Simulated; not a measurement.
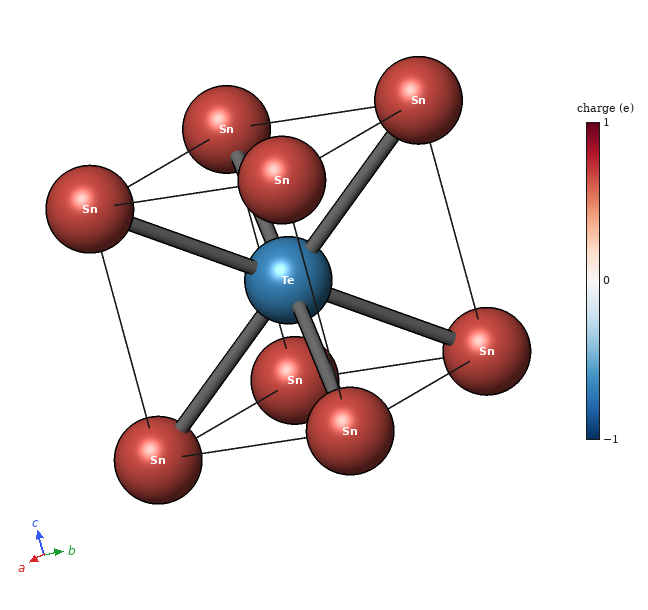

A ball-and-stick picture of a crystal structure, seen slightly off an axis. The simulation cell is drawn as a box. The atoms of this SnTe cell are coloured by their Bader charge.

Computational set-up: unnamed code, DFT PBE, scalar-relativistic, plane waves, PAW, wavefunction cutoff 420 eV, a 10×10×10 grid in reciprocal space, Gaussian smearing of 0.01 eV, no spin polarisation.

What do the colours say about charge transfer?

Most positive: Sn; most negative: Te. Charges: about Sn +0.7 e; Te -0.7 e.

The cell started as a structure as deposited in the Crystallography Open Database. Earlier steps of the study, as a rule a relaxation of our own, may have changed the cell and positions, so they can lie some per cent off the listed ones. The program was used for an electronic-structure calculation on it.

The PBE single point behind this (2 atoms in its input) took 16 s of wall time on one thread of Intel Xeon 6975P-C (Granite Rapids), with a peak memory of 0.42 GiB. The host was shared, and the program was a development build.
